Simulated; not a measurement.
SrTl: several calculations on one system

**1. Relaxation**

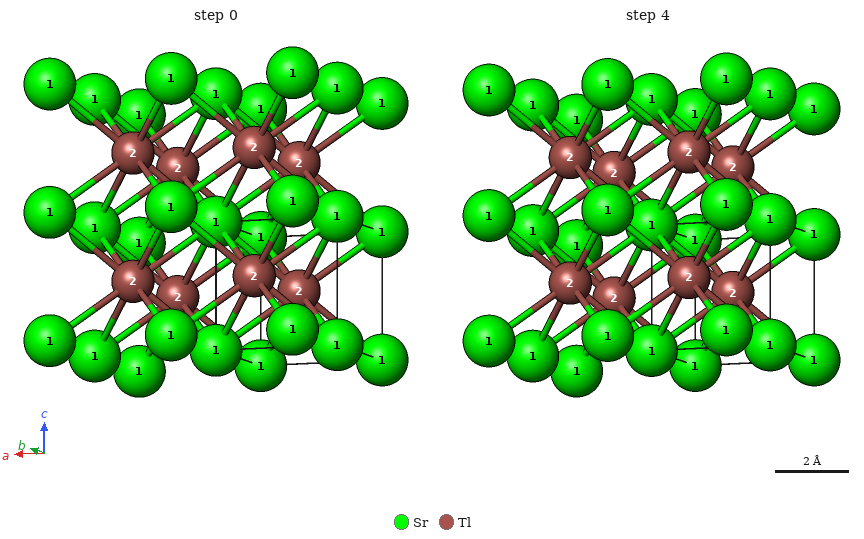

The structure of crystalline SrTl (set up in Pm-3m) before (left) and after (right) a relaxation, at one scale.

A ball-and-stick model of the cell of the calculation, repeated 2 × 2 × 2 with one cell outlined, seen from a free direction.

Case: relaxed at 40 GPa.

Level of theory: DFT PBE, scalar-relativistic, plane waves, PAW.

Input file:
```yaml
crystal:
  lattice:
    - [3.5646993894, 0.0, 0.0]
    - [0.0, 3.5646993894, 0.0]
    - [0.0, 0.0, 3.5646993894]
  atoms:
    - { symbol: Sr, position: [0.0, 0.0, 0.0] }
    - { symbol: Tl, position: [0.5, 0.5, 0.5] }
basis:
  ecutwfc: 420
kpoints:
  mp_grid: { grid: [12, 12, 12] }
hamiltonian:
  xc: pbe
scf:
  occupations: { method: gaussian, width: 0.1 }
output:
  forces: true
  stress: true
  eigenvalues: true
relax:
  adjacent_minimum: "off"
  f_tol: 0.008
  max_steps: 50
  cell: { stress_tol: 0.08, p_target: 40.0 }
```

Question: What changed between the two?

Answer: No atom moves by more than 0.005 Å relative to the cell. The drawn cell changes as follows: a = b = c 3.565 → 3.488 Å (−2.1 %); the volume changes by −6.3 %. Near-neighbour distances that change, for instance: Sr1–Sr1 3.565 → 3.488 Å, Sr1–Tl2 3.087 → 3.021 Å. The space group stays Pm-3m (No. 221). After 2 accepted moves (4 points after the start) the energy has risen by 309 meV per atom. With the target pressure of 40 GPa, the enthalpy E + pV changes by −47.8 meV per atom. All forces vanish by symmetry, so only the cell relaxes. Pressure: 29.78 GPa at the start and 39.96 GPa at the end. The line search rejected the trial step at point 1 of the run, counted from 0. At 1 point the geometry stayed and the basis and grid were re-selected for the new cell (energy shift of 0.3 meV per atom at most each time).

**2. Relaxation**

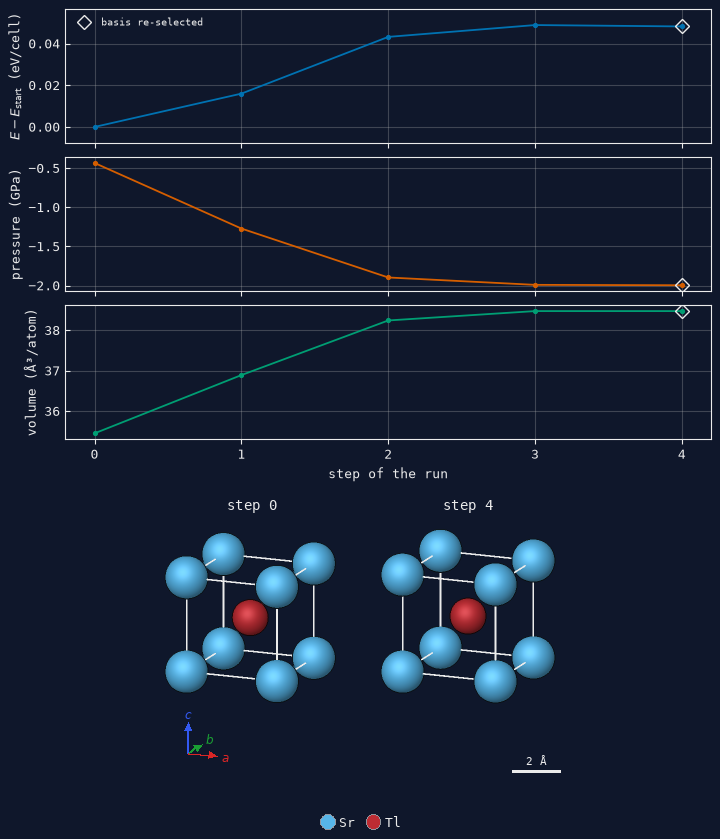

First and last geometry of a relaxation of solid SrTl (set up in Pm-3m), with the history of the run. Style: spheres-only. Shown: the cell of the calculation, slightly off an axis.

Case: relaxed at -2 GPa.

These are results of an electronic-structure code, DFT PBE, scalar-relativistic, plane waves, PAW, not measurements.

Input file:
```yaml
crystal:
  lattice:
    - [4.1388782011, 0.0, 0.0]
    - [0.0, 4.1388782011, 0.0]
    - [0.0, 0.0, 4.1388782011]
  atoms:
    - { symbol: Sr, position: [0.0, 0.0, 0.0] }
    - { symbol: Tl, position: [0.5, 0.5, 0.5] }
basis:
  ecutwfc: 420
kpoints:
  mp_grid: { grid: [10, 10, 10] }
hamiltonian:
  xc: pbe
scf:
  occupations: { method: gaussian, width: 0.1 }
output:
  forces: true
  stress: true
  eigenvalues: true
relax:
  adjacent_minimum: "off"
  f_tol: 0.008
  max_steps: 50
  cell: { stress_tol: 0.08, p_target: -2.0 }
```

Question: What do the curves and the structures tell?

Answer: It converged. The atoms keep their places relative to the cell (all moves are under 0.005 Å). Cell: a = b = c 4.139 → 4.253 Å (+2.8 %). Volume +8.5 %. Among the contacts that change: Sr1–Tl2 3.584 → 3.684 Å. The space group stays Pm-3m (No. 221). After 3 accepted moves (4 points after the start) the energy has risen by 48.2 meV per cell of the calculation. With the target pressure of -2 GPa, the enthalpy E + pV changes by −27.3 meV per cell of the calculation. All forces vanish by symmetry, so only the cell relaxes. The pressure goes from −0.43 to −2.00 GPa. The SCF was repeated once at an unchanged geometry on a basis and grid sized afresh for the cell, which shifted the energy by 0.7 meV per cell of the calculation at most. The run took about 22 core-seconds on a shared host.

```json
{"step": "0", "E − E(0), meV/atom": "0.00", "pressure, GPa": "-0.43", "volume, Å³/atom": "35.450", "note": ""}
{"step": "1", "E − E(0), meV/atom": "8.00", "pressure, GPa": "-1.27", "volume, Å³/atom": "36.891", "note": ""}
{"step": "2", "E − E(0), meV/atom": "21.61", "pressure, GPa": "-1.90", "volume, Å³/atom": "38.242", "note": ""}
{"step": "3", "E − E(0), meV/atom": "24.45", "pressure, GPa": "-1.99", "volume, Å³/atom": "38.474", "note": ""}
{"step": "4", "E − E(0), meV/atom": "24.12", "pressure, GPa": "-2.00", "volume, Å³/atom": "38.474", "note": "same geometry, new basis"}
```

**3. Series**

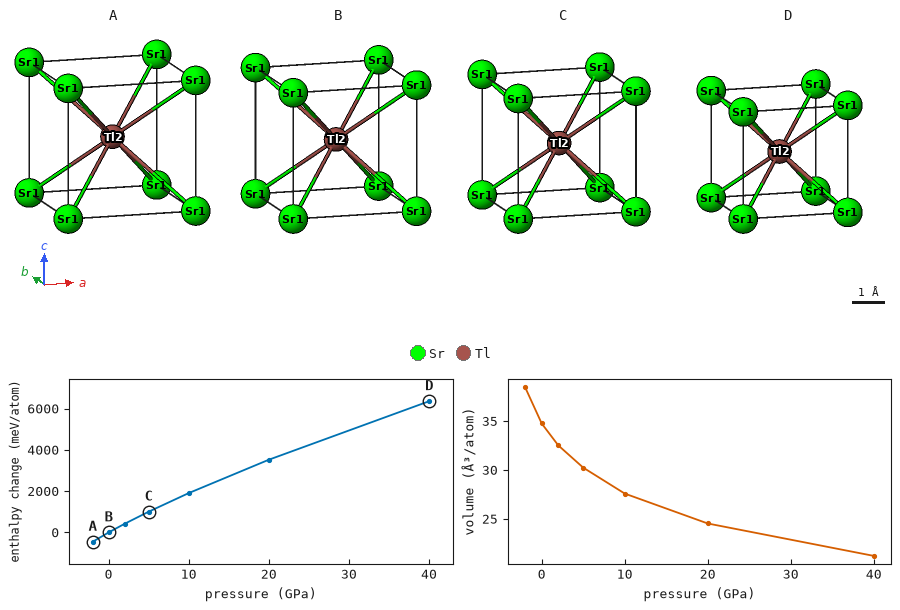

Members of a series of calculations on a crystal of SrTl (set up in Pm-3m), marked on the first curve. A ball-and-stick model of the cell of the calculation, seen slightly off an axis.

The calculation used DFT PBE, scalar-relativistic, plane waves, PAW. (plane-wave cutoff 420 eV; occupations gaussian; smearing width 0.1 eV; no spin polarisation) The k-mesh is chosen for each cell (10×10×10, 12×12×12).

Describe the series.

The structure is relaxed at several pressures. A (pressure −2.0 GPa): enthalpy change −455 meV/atom, volume 38.47 Å³ per atom. B (pressure 0.0 GPa): enthalpy change 0.0 meV/atom, volume 34.76 Å³ per atom. C (pressure 5.0 GPa): enthalpy change 1006 meV/atom, volume 30.25 Å³ per atom. D (pressure 40.0 GPa): enthalpy change 6358 meV/atom, volume 21.22 Å³ per atom. The rest compares A with D. The volume changes by −44.8 %, with a = b = c 4.253 → 3.488 Å (−18.0 %). Near-neighbour distances before and after: Sr–Tl 3.684 → 3.021 Å.
